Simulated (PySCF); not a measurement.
Mo: band-structure run (part 2 of 2)

Mo (1 atom in the cell); Kohn-Sham DFT of a periodic cell in Gaussian orbitals, r2SCAN, DZVP-MOLOPT-SR/GTH-PBE, no spin polarisation (PySCF 2.14.0); 4×4×4 k-mesh, fermi-dirac of 0.05 eV. The structure derives from a Materials Project entry. It belongs to a series of runs on one base structure; here: functional = r2SCAN.

Geometry of the input (Å; fractional positions):
```
-1.5838  1.5838  1.5838
1.5838  -1.5838  1.5838
1.5838  1.5838  -1.5838
Mo 0.0000  0.0000  0.0000
```

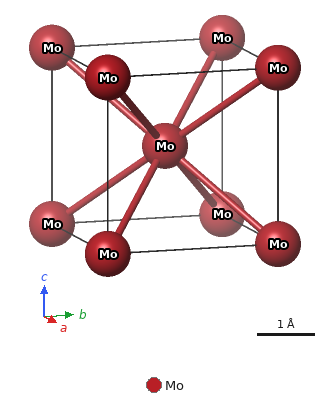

**Figure 1.** The structure as given in the input (ball-and-stick view of the cell 2 times as large as that of the calculation, set on its symmetry axes, seen slightly off an axis). An atom can appear more than once, as a periodic image.

**Log, continued**
```
******** PBC SCF flags ********
N kpts (BZ) = 64
N kpts (IBZ) = 64
Exchange divergence treatment (exxdiv) = ewald
    madelung (= occupied orbital energy shift) = 0.1519911368081383
    Total energy shift due to Ewald probe charge = -1/2 * Nelec*madelung = -1.06393795766
DF object = <pyscf.pbc.df.fft.FFTDF object>
XC functionals = r2scan
small_rho_cutoff = 0
Uniform grid, mesh = [23 23 23]
Set gradient conv threshold to 0.000316228
nelec by numeric integration = 14.000007293075459
init E= -67.8581635039946
    sigma = 0.00183747  Optimized mu = 0.872904723253  entropy = 0.00293800574374
nelec by numeric integration = 13.999999999999975
    Total E(T) = -68.1100924932012  Free energy = -68.1100978916986  E0 = -68.1100951924499
cycle= 1 E= -68.1100924932012  delta_E= -0.252  |g|= 4.44  |ddm|= 28.3
    sigma = 0.00183747  Optimized mu = 0.697080404157  entropy = 0.000264057785751
nelec by numeric integration = 13.999999999999991
    Total E(T) = -68.1653722308293  Free energy = -68.1653727160276  E0 = -68.1653724734284
cycle= 2 E= -68.1653722308293  delta_E= -0.0553  |g|=    3  |ddm|= 29.1
    sigma = 0.00183747  Optimized mu = 0.772465532066  entropy = 0.000379117093467
nelec by numeric integration = 13.999999999999975
    Total E(T) = -68.2422662839229  Free energy = -68.2422669805391  E0 = -68.242266632231
cycle= 3 E= -68.2422662839229  delta_E= -0.0769  |g|= 0.107  |ddm|=   12
    sigma = 0.00183747  Optimized mu = 0.768907655335  entropy = 0.000359087450875
nelec by numeric integration = 13.999999999999982
    Total E(T) = -68.2423419003493  Free energy = -68.2423425601617  E0 = -68.2423422302555
cycle= 4 E= -68.2423419003493  delta_E= -7.56e-05  |g|= 0.00348  |ddm|= 0.441
    sigma = 0.00183747  Optimized mu = 0.768825917892  entropy = 0.000357765728863
nelec by numeric integration = 13.999999999999984
    Total E(T) = -68.2423420026816  Free energy = -68.2423426600653  E0 = -68.2423423313735
cycle= 5 E= -68.2423420026816  delta_E= -1.02e-07  |g|= 0.000157  |ddm|= 0.0142
    sigma = 0.00183747  Optimized mu = 0.768829372839  entropy = 0.000357723156122
nelec by numeric integration = 13.999999999999982
    Total E(T) = -68.2423420029931  Free energy = -68.2423426602986  E0 = -68.2423423316459
cycle= 6 E= -68.2423420029931  delta_E= -3.12e-10  |g|= 1.86e-06  |ddm|= 0.000657
    sigma = 0.00183747  Optimized mu = 0.768829427136  entropy = 0.000357721887391
nelec by numeric integration = 13.999999999999984
    Total E(T) = -68.2423420029952  Free energy = -68.2423426602985  E0 = -68.2423423316469
Extra cycle  E= -68.2423420029952  delta_E= -2.15e-12  |g|= 9.05e-07  |ddm|= 1.37e-05
converged SCF energy = -68.2423420029952
ASE energy = -1856.96871115 eV
levels (eV)
k  0.0000  0.0000  0.0000   -43.959 -15.202 -15.202 -15.202 13.389 19.677 19.677 19.677 23.008 23.008 39.713 39.713
k  0.0000 -0.0000  0.2500   -43.833 -15.930 -15.430 -15.206 15.465 18.496 19.428 22.155 22.392 23.145 38.877 38.914
k  0.0000 -0.0000  0.5000   -43.703 -16.611 -15.650 -15.212 15.541 17.554 22.564 22.952 23.632 25.921 33.119 36.009
k -0.0000  0.0000  0.7500   -43.833 -15.930 -15.430 -15.206 15.465 18.496 19.428 22.155 22.392 23.145 38.877 38.914
k  0.0000  0.2500 -0.0000   -43.833 -15.930 -15.430 -15.206 15.465 18.496 19.428 22.155 22.392 23.145 38.877 38.914
k  0.0000  0.2500  0.2500   -43.703 -16.356 -15.797 -15.350 16.906 17.995 19.195 22.537 23.753 27.460 34.320 35.714
k -0.0000  0.2500  0.5000   -43.703 -16.356 -15.797 -15.350 16.906 17.995 19.195 22.537 23.753 27.460 34.320 35.714
k -0.0000  0.2500  0.7500   -43.833 -15.930 -15.430 -15.207 15.465 18.496 19.428 22.155 22.392 23.145 38.877 38.914
k  0.0000  0.5000 -0.0000   -43.703 -16.611 -15.650 -15.212 15.541 17.554 22.564 22.952 23.632 25.921 33.119 36.009
k -0.0000  0.5000  0.2500   -43.703 -16.356 -15.797 -15.350 16.906 17.995 19.195 22.537 23.753 27.460 34.320 35.714
k  0.0000  0.5000  0.5000   -43.703 -16.611 -15.650 -15.212 15.541 17.554 22.564 22.952 23.632 25.921 33.119 36.009
k  0.0000  0.5000  0.7500   -43.703 -16.356 -15.797 -15.350 16.906 17.995 19.195 22.537 23.753 27.460 34.320 35.714
k -0.0000  0.7500  0.0000   -43.833 -15.930 -15.430 -15.206 15.465 18.496 19.428 22.155 22.392 23.145 38.877 38.914
k  0.0000  0.7500  0.2500   -43.833 -15.930 -15.430 -15.207 15.465 18.496 19.428 22.155 22.392 23.145 38.877 38.914
k  0.0000  0.7500  0.5000   -43.703 -16.356 -15.797 -15.350 16.906 17.995 19.195 22.537 23.753 27.460 34.320 35.714
k -0.0000  0.7500  0.7500   -43.703 -16.356 -15.797 -15.350 16.906 17.995 19.195 22.537 23.753 27.460 34.320 35.714
k  0.2500 -0.0000  0.0000   -43.833 -15.930 -15.430 -15.206 15.465 18.496 19.428 22.155 22.392 23.145 38.877 38.914
k  0.2500  0.0000  0.2500   -43.703 -16.356 -15.797 -15.350 16.906 17.995 19.195 22.537 23.753 27.460 34.320 35.714
k  0.2500  0.0000  0.5000   -43.703 -16.356 -15.797 -15.350 16.906 17.995 19.195 22.537 23.753 27.460 34.320 35.714
k  0.2500 -0.0000  0.7500   -43.833 -15.930 -15.430 -15.207 15.465 18.496 19.428 22.155 22.392 23.145 38.877 38.914
k  0.2500  0.2500 -0.0000   -43.703 -16.356 -15.797 -15.350 16.906 17.995 19.195 22.537 23.753 27.460 34.320 35.714
k  0.2500  0.2500  0.2500   -43.683 -15.914 -15.914 -15.914 18.264 18.264 18.264 23.738 23.738 31.390 33.287 33.287
k  0.2500  0.2500  0.5000   -43.703 -16.356 -15.797 -15.350 16.906 17.995 19.195 22.537 23.753 27.460 34.320 35.714
k  0.2500  0.2500  0.7500   -43.723 -15.956 -15.679 -15.679 17.064 18.440 20.416 20.416 21.970 24.714 39.799 40.362
k  0.2500  0.5000 -0.0000   -43.703 -16.356 -15.797 -15.350 16.906 17.995 19.195 22.537 23.753 27.460 34.320 35.714
k  0.2500  0.5000  0.2500   -43.703 -16.356 -15.797 -15.350 16.906 17.995 19.195 22.537 23.753 27.460 34.320 35.714
k  0.2500  0.5000  0.5000   -43.611 -16.397 -15.918 -15.706 16.598 17.663 20.261 21.424 25.533 28.981 32.312 36.429
k  0.2500  0.5000  0.7500   -43.611 -16.397 -15.918 -15.706 16.598 17.663 20.261 21.424 25.533 28.981 32.312 36.429
k  0.2500  0.7500  0.0000   -43.833 -15.930 -15.430 -15.207 15.465 18.496 19.428 22.155 22.392 23.145 38.877 38.914
k  0.2500  0.7500  0.2500   -43.723 -15.956 -15.679 -15.679 17.064 18.440 20.416 20.416 21.970 24.714 39.799 40.362
k  0.2500  0.7500  0.5000   -43.611 -16.397 -15.918 -15.706 16.598 17.663 20.261 21.424 25.533 28.981 32.312 36.429
k  0.2500  0.7500  0.7500   -43.723 -15.956 -15.679 -15.679 17.064 18.440 20.416 20.416 21.970 24.714 39.799 40.362
k  0.5000 -0.0000  0.0000   -43.703 -16.611 -15.650 -15.212 15.541 17.554 22.564 22.952 23.632 25.921 33.119 36.009
k  0.5000 -0.0000  0.2500   -43.703 -16.356 -15.797 -15.350 16.906 17.995 19.195 22.537 23.753 27.460 34.320 35.714
k  0.5000  0.0000  0.5000   -43.703 -16.611 -15.650 -15.212 15.541 17.554 22.564 22.952 23.632 25.921 33.119 36.009
k  0.5000  0.0000  0.7500   -43.703 -16.356 -15.797 -15.350 16.906 17.995 19.195 22.537 23.753 27.460 34.320 35.714
k  0.5000  0.2500  0.0000   -43.703 -16.356 -15.797 -15.350 16.906 17.995 19.195 22.537 23.753 27.460 34.320 35.714
k  0.5000  0.2500  0.2500   -43.703 -16.356 -15.797 -15.350 16.906 17.995 19.195 22.537 23.753 27.460 34.320 35.714
k  0.5000  0.2500  0.5000   -43.611 -16.397 -15.918 -15.706 16.598 17.663 20.261 21.424 25.533 28.981 32.312 36.429
k  0.5000  0.2500  0.7500   -43.611 -16.397 -15.918 -15.706 16.598 17.663 20.261 21.424 25.533 28.981 32.312 36.429
Mulliken charges [-0.]
nelec by numeric integration = 13.999999999999984
k  0.0000  0.0000  0.0000    -43.959  -15.202  -15.202  -15.202   13.389   19.677   19.677   19.677   23.008   23.008   39.713   39.713   39.713
k  0.0625 -0.0625  0.0625    -43.940  -15.280  -15.238  -15.237   13.742   19.653   19.653   19.832   22.539   23.165   39.518   40.378   40.378
k  0.1250 -0.1250  0.1250    -43.887  -15.483  -15.339  -15.339   14.711   19.662   19.662   20.289   21.354   23.580   39.412   41.997   41.997
k  0.1875 -0.1875  0.1875    -43.810  -15.735  -15.494  -15.494   16.003   19.869   19.869   19.880   21.020   24.101   39.733   42.589   42.956
k  0.2500 -0.2500  0.2500    -43.723  -15.956  -15.679  -15.679   17.064   18.440   20.416   20.416   21.970   24.714   39.799   40.362   41.229
k  0.3125 -0.3125  0.3125    -43.640  -16.101  -15.866  -15.866   17.213   17.222   21.373   21.373   23.042   25.853   38.163   38.163   39.357
k  0.3750 -0.3750  0.3750    -43.575  -16.164  -16.028  -16.028   16.292   16.563   22.727   22.727   24.083   27.762   35.020   35.020   40.547
k  0.4375 -0.4375  0.4375    -43.533  -16.176  -16.136  -16.136   15.724   15.829   24.280   24.280   24.870   29.942   32.360   32.360   41.999
k  0.5000 -0.5000  0.5000    -43.518  -16.174  -16.174  -16.174   15.532   15.532   25.170   25.170   25.170   31.111   31.111   31.111   42.440
k  0.4000 -0.4000  0.5000    -43.536  -16.217  -16.126  -16.087   15.802   15.887   23.729   23.995   25.237   30.816   31.418   32.563   42.077
k  0.3000 -0.3000  0.5000    -43.583  -16.329  -15.998  -15.853   16.408   16.919   21.348   22.032   25.418   29.798   32.017   35.131   40.792
k  0.2000 -0.2000  0.5000    -43.640  -16.464  -15.836  -15.556   16.529   18.540   19.323   21.321   25.650   27.987   32.577   37.664   38.885
k  0.1000 -0.1000  0.5000    -43.685  -16.571  -15.702  -15.308   15.888   18.008   20.617   22.245   25.670   25.844   32.973   36.939   39.728
k  0.0000  0.0000  0.5000    -43.703  -16.611  -15.650  -15.212   15.541   17.554   22.564   22.952   23.632   25.921   33.119   36.009   40.607
k  0.0000  0.0000  0.4000    -43.728  -16.484  -15.609  -15.211   15.684   17.720   21.394   22.936   23.504   25.002   34.618   36.622   42.003
k  0.0000  0.0000  0.3000    -43.793  -16.145  -15.499  -15.208   15.757   18.185   19.788   22.556   23.107   23.252   37.626   38.110   45.534
k  0.0000  0.0000  0.2000    -43.872  -15.710  -15.361  -15.205   14.933   18.829   19.408   21.309   22.337   23.071   39.549   39.635   42.847
k  0.0000  0.0000  0.1000    -43.935  -15.345  -15.246  -15.203   13.834   19.426   19.621   20.099   22.672   23.012   39.888   39.896   40.571
k  0.0000  0.0000  0.0000    -43.959  -15.202  -15.202  -15.202   13.389   19.677   19.677   19.677   23.008   23.008   39.713   39.713   39.713
k  0.0312  0.0312  0.0312    -43.945  -15.295  -15.211  -15.211   13.654   19.562   19.562   19.972   22.903   22.903   39.940   39.940   39.991
k  0.0625  0.0625  0.0625    -43.906  -15.540  -15.241  -15.241   14.383   19.208   19.208   20.867   22.756   22.756   40.133   40.133   40.826
k  0.0938  0.0938  0.0938    -43.850  -15.851  -15.296  -15.296   15.418   18.687   18.687   22.357   22.780   22.780   39.619   39.619   42.216
k  0.1250  0.1250  0.1250    -43.791  -16.130  -15.378  -15.378   16.577   18.187   18.187   22.980   22.980   24.354   38.477   38.477   41.509
k  0.1562  0.1562  0.1562    -43.740  -16.295  -15.489  -15.489   17.682   17.868   17.868   23.254   23.254   26.636   37.086   37.086   37.287
k  0.1875  0.1875  0.1875    -43.705  -16.305  -15.624  -15.624   17.797   17.797   18.496   23.507   23.507   28.895   34.067   35.697   35.697
k  0.2188  0.2188  0.2188    -43.687  -16.162  -15.770  -15.770   17.957   17.957   18.715   23.677   23.677   30.843   32.362   34.415   34.415
k  0.2500  0.2500  0.2500    -43.683  -15.914  -15.914  -15.914   18.264   18.264   18.264   23.738   23.738   31.390   33.287   33.287   33.287
k  0.2812  0.1562  0.2812    -43.684  -16.041  -16.041  -15.643   17.545   18.581   18.581   23.672   23.672   31.486   32.405   32.405   35.768
k  0.3125  0.0625  0.3125    -43.680  -16.137  -16.137  -15.440   17.084   18.722   18.722   23.494   23.494   31.683   31.930   31.930   39.050
k  0.3438 -0.0312  0.3438    -43.663  -16.197  -16.196  -15.377   17.222   18.493   18.493   23.352   23.352   31.897   31.914   31.914   42.825
k  0.3750 -0.1250  0.3750    -43.634  -16.221  -16.221  -15.471   17.856   17.856   18.093   23.461   23.461   32.104   32.116   32.116   43.274
k  0.4062 -0.2188  0.4062    -43.596  -16.218  -16.218  -15.679   17.018   17.018   19.669   23.853   23.853   32.143   32.143   32.229   42.461
k  0.4375 -0.3125  0.4375    -43.557  -16.200  -16.200  -15.919   16.245   16.245   21.778   24.411   24.411   31.818   31.818   32.103   42.335
k  0.4688 -0.4062  0.4688    -43.529  -16.182  -16.182  -16.105   15.718   15.718   24.002   24.939   24.939   31.342   31.342   31.571   42.408
k  0.5000 -0.5000  0.5000    -43.518  -16.174  -16.174  -16.174   15.532   15.532   25.170   25.170   25.170   31.111   31.111   31.111   42.440
k  0.2500  0.2500  0.2500    -43.683  -15.914  -15.914  -15.914   18.264   18.264   18.264   23.738   23.738   31.390   33.287   33.287   33.287
k  0.1875  0.1875  0.3125    -43.686  -16.182  -15.876  -15.646   17.759   17.785   19.123   23.599   23.722   31.138   31.544   34.398   35.129
k  0.1250  0.1250  0.3750    -43.693  -16.408  -15.784  -15.418   16.764   17.557   20.315   23.303   23.685   28.955   32.134   36.183   36.883
k  0.0625  0.0625  0.4375    -43.700  -16.558  -15.690  -15.265   15.879   17.537   21.697   23.049   23.647   26.976   32.820   36.207   39.460
k  0.0000  0.0000  0.5000    -43.703  -16.611  -15.650  -15.212   15.541   17.554   22.564   22.952   23.632   25.921   33.119   36.009   40.607
```

**Results in brief**

- outcome: converged
- space group (tolerance 0.01 Å): Im-3m (229)
- electrons treated: 14
- free energy: −1856.9687 eV
- total energy: −1856.9687 eV
- Fermi energy: 20.921 eV
- gap on the k-point mesh: none (metallic)
- hardware: 4 threads of Intel Xeon @ 2.50GHz (Skylake/Cascade Lake), 189 GiB of memory available, shared host

Points of doubt noted for this run: coarse mesh. The k-point mesh is coarse for a cell of this size, so the results may not be converged.
